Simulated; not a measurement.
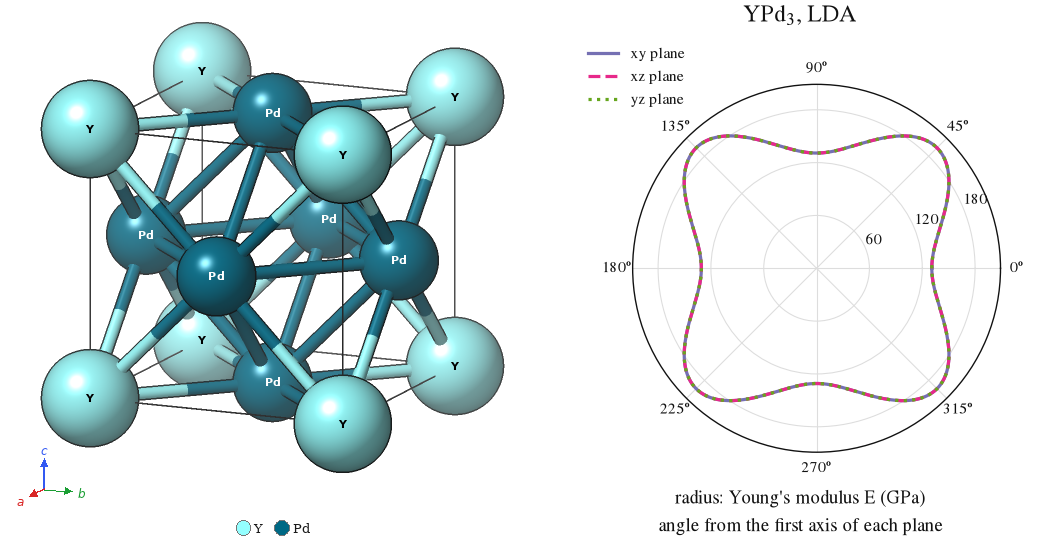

Plotted: Young's modulus as a function of direction in the xy, xz and yz planes for YPd₃, space group Pm-3m (No. 221). The cell is drawn beside the plot.

Starting cell:
```yaml
crystal:
  lattice:
    - [4.00039, 0.00000, 0.00000]
    - [0.00000, 4.00039, 0.00000]
    - [0.00000, 0.00000, 4.00039]
  atoms:
    - { symbol: Y, position: [0.00000, 0.00000, 0.00000] }
    - { symbol: Pd, position: [0.00000, 0.50000, 0.50000] }
    - { symbol: Pd, position: [0.50000, 0.00000, 0.50000] }
    - { symbol: Pd, position: [0.50000, 0.50000, 0.00000] }
```

Method: elastic stress-strain coefficients at zero temperature from small strains of the given cell, Voigt order xx yy zz yz xz xy, Cartesian axes of the cell vectors; plane waves with PAW datasets, Γ-centred k mesh. Level: LDA, no spin polarisation.

| setting | value |
| --- | --- |
| wave cutoff | 420 eV |
| k mesh | 10×10×10 |
| occupations | Fermi–Dirac |
| smearing width | 0.15 eV |
| ions | relaxed |
| strain amplitude | 0.005 |

This calculation gives: bulk modulus 171.8 GPa, shear modulus 69.8 GPa, least Young's modulus over all directions 130.9 GPa and largest 230.1 GPa.

Now the cell is compressed by 2.2 % in volume, to 15.66 Å³/atom. Predict the effect.

The bulk modulus rises from 171.8 to 190.7 GPa (+11 %), the shear modulus rises from 69.8 to 75.5 GPa (+8.2 %), the least Young's modulus over all directions rises from 130.9 to 139.6 GPa (+6.6 %) and the largest rises from 230.1 to 252.3 GPa (+10 %). The shift of the bulk modulus amounts to a pressure derivative K′ = −d ln K/d ln V of 4.73.

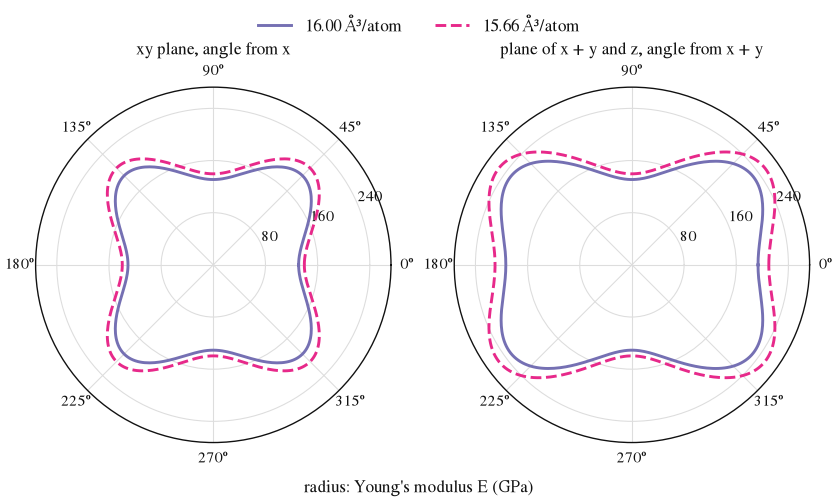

The two results together.

For both, limits of the calculation: metal sensitive to the k mesh.

Of two timed runs behind this (LDA elastic-constant; inputs of 4 atoms), the shorter took 1.7 min of wall time and the longer 2 min, on one thread of Intel Xeon Platinum 8259CL (Skylake/Cascade Lake). Launch command: `dft run input.yaml --threads 1 --pin off --max-ram 3072MiB --backend cpu --events-out ev --progress --plain --runs-dir out`. The hosts were shared, so the times are rough. The program was a development build.
